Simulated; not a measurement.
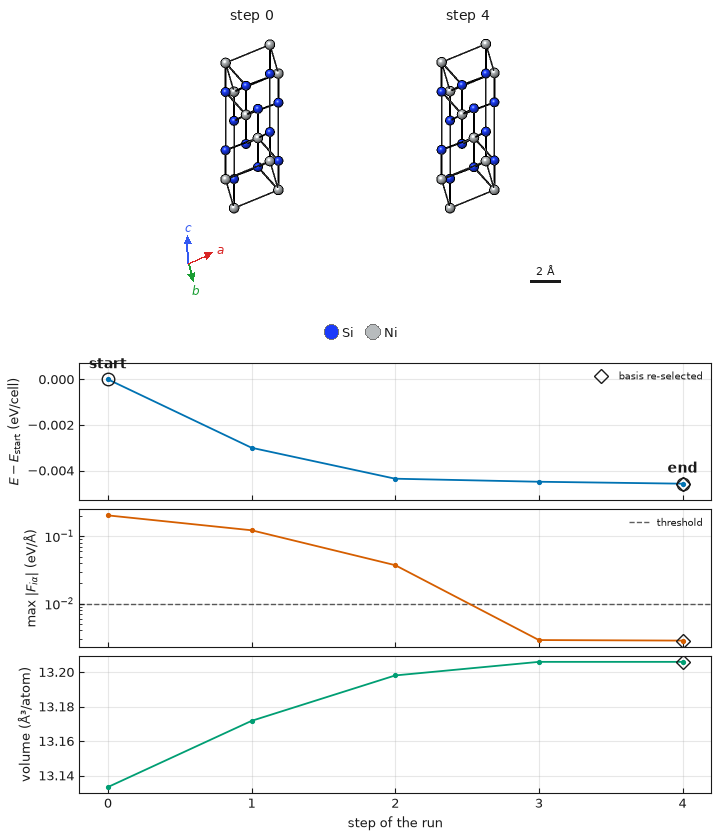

First and last geometry of a relaxation of solid Si2Ni (set up in R-3m), with the history of the run. A ball-and-stick model of the conventional cell (3 times the calculation's cell), seen from a free direction. Lengths and directions refer to the drawn axes.

Case: film's bulk on the substrate's plane, third vector and atoms relaxed.

These are results of DFT r2SCAN, scalar-relativistic, plane waves, PAW, not measurements.

Input
```yaml
crystal:
  lattice:
    - [3.8492788677, 0.0, 0.0]
    - [-1.9246394338, 3.3335732856, 0.0]
    - [-1.9246394338, 1.1111910952, 3.070485831]
  atoms:
    - { symbol: Si, position: [0.25, 0.75, 0.75] }
    - { symbol: Si, position: [0.75, 0.25, 0.25] }
    - { symbol: Ni, position: [0.0, 0.0, 0.0] }
basis:
  ecutwfc: 500
kpoints:
  mp_grid: { grid: [9, 9, 11] }
hamiltonian:
  xc: r2scan
scf:
  occupations: { method: gaussian, width: 0.1 }
output:
  forces: true
  stress: true
  eigenvalues: true
relax:
  adjacent_minimum: "off"
  f_tol: 0.01
  max_steps: 50
  cell: { fix: [a, b, gamma], stress_tol: 0.1 }
```

Launched with:
```bash
dft run input.yaml --threads 8 --pin off --max-ram 20480MiB --backend cpu --events-out ev --progress --plain --runs-dir out
```

Read the history and describe the run.

It converged. The largest moves relative to the cell, 0.013 Å, are those of Si1 and Si2. Si1 goes along +c. Ni stays in place. The volume changes by +0.6 %, with a = b unchanged at 3.849 Å, c 9.211 → 9.262 Å (+0.6 %). Near-neighbour distances that change, for instance: Si1–Ni3 2.303 → 2.328 Å. The space group, which depends on the tolerance, stays R-3m (No. 166). The energy falls by 4.6 meV per cell of the calculation in 3 accepted moves (4 points after the start). The largest force component goes from 0.2 to 0.0028 eV/Å. Pressure: −1.13 GPa at the start and −2.06 GPa at the end. At 1 point the geometry stayed and the basis and grid were re-selected for the new cell (energy shift of 0.1 meV per cell of the calculation at most each time).

The r2SCAN cell relaxation behind this (3 atoms in its input) took 20 s of wall time on 8 threads of Intel Xeon at 2.1 GHz (Emerald Rapids), with a peak memory of 0.71 GiB. The host was shared, so the time is rough. The program was a development build.
